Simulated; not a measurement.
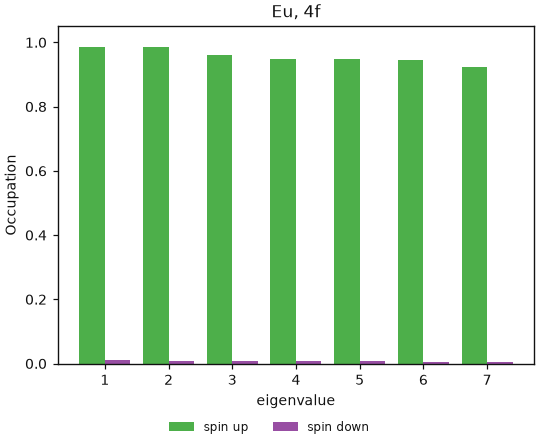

What does the plot show?

Eigenvalues of the local occupation matrix of the f shell (Löwdin-orthogonalised atomic projectors). System: EuCoGe₃, space group I4mm (No. 107), 5 atoms in the cell. DFT PBEsol, scalar-relativistic, plane waves, PAW, spin-polarised, 10×10×10 k mesh, 420 eV cutoff.

Counting eigenvalues over 0.6 as filled, Eu has 7 filled f states (f⁷), 7 up and 0 down; the eigenvalues sum to 6.7.

The run may have settled in a state above the lowest, so this need not be the ground state. Spin-orbit coupling is left out, which matters for Eu. Open shells can settle in several states, and this one need not be the lowest.

The PBEsol cell relaxation behind this (5 atoms in its input) took 62 s on 8 threads of Intel Xeon 6975P-C (Granite Rapids), with a peak memory of 1.1 GiB. The host was shared, and the program was a development build.
